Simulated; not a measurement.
Given this structure:

```
Cu
1.0
     3.62975    0.00000    0.00000
     0.00000    3.62975    0.00000
     0.00000    0.00000    3.62975
Cu
4
Direct
  0.00000 0.00000 0.00000
  0.00000 0.50000 0.50000
  0.50000 0.00000 0.50000
  0.50000 0.50000 0.00000
```

> Characterise the structure given above.

The element is copper. It is face-centred cubic, space group Fm-3m (No. 225). The structure is of the kind named face-centred cubic (Cu type). The cell holds four atoms. The neighbours of Cu are twelve Cu in a cuboctahedral arrangement at 2.57 Å. The bonds build a three-dimensional framework.

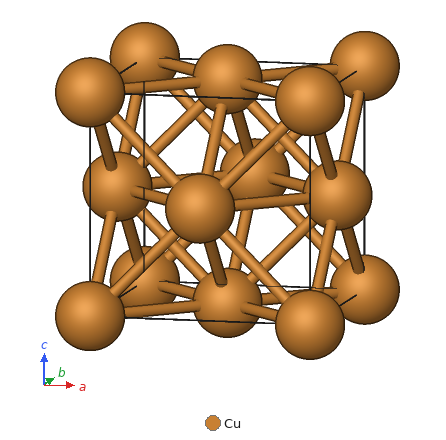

A ball-and-stick picture of a crystal structure, seen slightly off an axis. The lines enclose the conventional unit cell; boundary atoms appear with their images. Colours: copper orange.

The cell started as a structure as deposited in the Crystallography Open Database. Earlier steps of the study may have refined or changed the cell and positions. It was run through an electronic-structure code as a DFT input.

Time and hardware: the HSE06 single point behind this took 4.7 min on 2 threads of Intel Xeon Platinum 8488C (Sapphire Rapids), with a peak memory of 1.9 GiB. The host was shared, so the time is rough. The program was a development build.
